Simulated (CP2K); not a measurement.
**A series of single points on Sb**

System: Sb (P6₃/mmc, 2 atoms in the cell).
Method: Kohn-Sham DFT of a periodic cell, PBE, GTH-PBE with UZH-TZVP basis, no spin polarisation (CP2K 2026.2).

The 6 runs differ only in the geometry, by an even scaling of the cell at fixed fractional positions. The structure derives from a Materials Project entry.

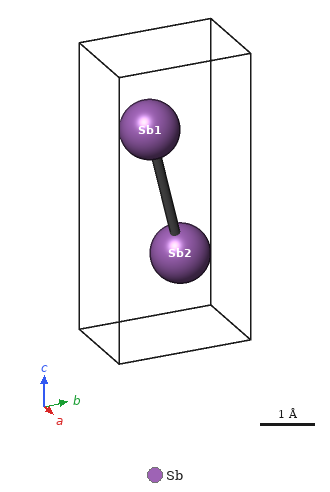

Figure 1. The structure of run 4 (ball-and-stick view of the cell of the calculation, seen slightly off an axis; atoms are numbered from 1 in the order of the input).

### Input of run 4
```
&GLOBAL
  PROJECT sb_eos
  RUN_TYPE ENERGY_FORCE
  PRINT_LEVEL LOW
&END GLOBAL
&FORCE_EVAL
  METHOD QS
  STRESS_TENSOR ANALYTICAL
  &DFT
    BASIS_SET_FILE_NAME BASIS_MOLOPT_UZH
    POTENTIAL_FILE_NAME POTENTIAL_UZH
    WFN_RESTART_FILE_NAME previous-RESTART.kp
    &MGRID
      CUTOFF 450
      REL_CUTOFF 60
      NGRIDS 5
    &END MGRID
    &QS
      METHOD GPW
      EPS_DEFAULT 1.0E-10
    &END QS
    &KPOINTS
      SCHEME MONKHORST-PACK 9 9 5
      GAMMA_CENTERED T
      SYMMETRY T
      SYMMETRY_BACKEND SPGLIB
    &END KPOINTS
    &SCF
      SCF_GUESS RESTART
      EPS_SCF 1.0E-6
      MAX_SCF 100
      ADDED_MOS 10
      CHOLESKY OFF
      EPS_EIGVAL 1.0E-7
      &DIAGONALIZATION ON
        ALGORITHM STANDARD
      &END DIAGONALIZATION
      &MIXING ON
        METHOD BROYDEN_MIXING
        ALPHA 0.4
        BETA 1.5
        NBUFFER 8
      &END MIXING
      &SMEAR ON
        METHOD FERMI_DIRAC
        ELECTRONIC_TEMPERATURE [K] 580.226
      &END SMEAR
    &END SCF
    &XC
      &XC_FUNCTIONAL PBE
      &END XC_FUNCTIONAL
    &END XC
    &PRINT
      &KPOINTS ON
      &END KPOINTS
      &MULLIKEN ON
      &END MULLIKEN
      &MO ON
        ENERGIES T
        OCCUPATION_NUMBERS T
        &EACH
          QS_SCF 0
        &END EACH
        ADD_LAST NUMERIC
      &END MO
    &END PRINT
  &END DFT
  &SUBSYS
    &CELL
      A 3.3767485125 0.0000000000 0.0000000000
      B -1.6883742563 2.9243499940 0.0000000000
      C 0.0000000000 0.0000000000 5.5063879352
      PERIODIC XYZ
    &END CELL
    &COORD
      Sb  1.6883742564 0.9747833312 4.1297909514
      Sb  -0.0000000002 1.9495666628 1.3765969838
    &END COORD
    &KIND Sb
      BASIS_SET TZVP-MOLOPT-PBE-GTH-q5
      POTENTIAL GTH-PBE-q5
    &END KIND
    &PRINT
      &ATOMIC_COORDINATES ON
      &END ATOMIC_COORDINATES
      &CELL ON
      &END CELL
    &END PRINT
  &END SUBSYS
  &PRINT
    &FORCES ON
    &END FORCES
    &STRESS_TENSOR ON
    &END STRESS_TENSOR
  &END PRINT
&END FORCE_EVAL
```

Command:
```bash
OMP_NUM_THREADS=1 cp2k.psmp -i sb_eos.inp -o sb_eos.out
```

Run 3 differs from it as follows:
```diff
-      A 3.3767485125 0.0000000000 0.0000000000
-      B -1.6883742563 2.9243499940 0.0000000000
-      C 0.0000000000 0.0000000000 5.5063879352
+      A 3.3320180998 0.0000000000 0.0000000000
+      B -1.6660090499 2.8856123203 0.0000000000
+      C 0.0000000000 0.0000000000 5.4334470562
-      Sb  1.6883742564 0.9747833312 4.1297909514
-      Sb  -0.0000000002 1.9495666628 1.3765969838
+      Sb  1.6660090501 0.9618707733 4.0750852921
+      Sb  -0.0000000002 1.9237415470 1.3583617641
```

### Results, with one run withheld

```tsv
run	volume per atom (Å³)	free energy per atom, from the lowest run given (meV)	pressure (GPa)
1	25.055	64.30	7.97
2	25.588	41.00	6.09
3	26.121	?	?
4	27.187	3.51	1.67
5	27.720	0.00	0.46
6	28.253	0.34	−0.65
```

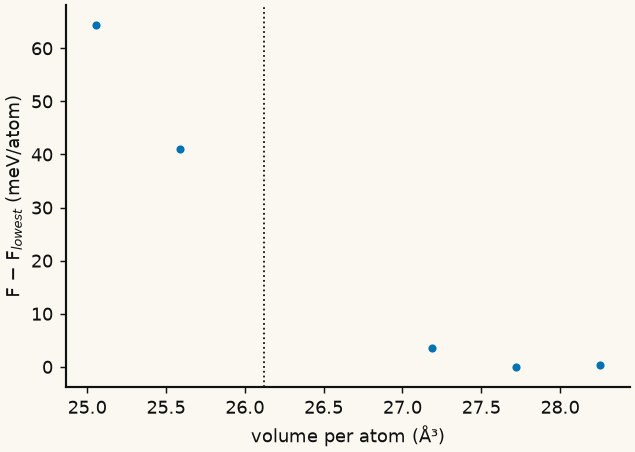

Figure 2. Free energy per atom of the runs given; the dotted line marks run 3.

Estimate the energy of run 3 from the others.

A cubic polynomial in V^(−2/3) (the Birch–Murnaghan form), fitted to the 5 runs given, misses them by at most 0.02 meV per atom. With x = V^(−2/3) − 0.11191 Å⁻², it reads F = 10.117 + 6325.6 x + 9.6875e+05 x² + 2.145e+06 x³ (meV per atom). At run 3 it gives 23.49 meV per atom, and the run itself gives 23.53. The slope of the fit gives a pressure −dF/dV of 4.46 GPa there, and the run prints 4.45 GPa. The fit has its minimum at 27.938 Å³ per atom, where V d²F/dV² gives 57 GPa. Cell shape and fractional positions are held, so this is the stiffness under even scaling; the relaxed bulk modulus wasn't computed.

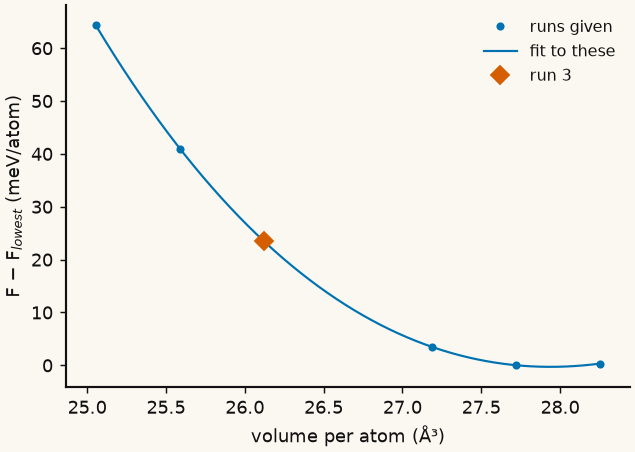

Figure 3. The fit and the withheld run.

### Some lines of the output (run 3)
```
[...]
 CELL| Volume [angstrom^3]:                                            52.242118
 CELL_REF| Volume [angstrom^3]:                                        52.242118
                        Smear method:                                FERMI_DIRAC
  Step     Update method      Time    Convergence         Total energy    Change
  Fermi energy:                                                 0.24769514948838
  Total energy:                                               -11.03915384998728
  Total energy (extrapolated to T->0):                        -11.03894727024375
 MO| E(Fermi):            0.247695 a.u.          6.740128 eV
 MO| Band gap:            0.047867 a.u.          1.302534 eV
 MO| Band gap:            0.032381 a.u.          0.881128 eV
 MO| Band gap:            0.067562 a.u.          1.838464 eV
 MO| Band gap:            0.015994 a.u.          0.435220 eV
 MO| Band gap:            0.105913 a.u.          2.882031 eV
```

Run times: 6 timed runs behind this (PBE single point; inputs of 2 atoms) took 13 to 16 s of wall time each (median 14 s), on one thread of Intel Xeon Platinum 8375C (Ice Lake). The hosts were shared with other jobs, which can slow a run.
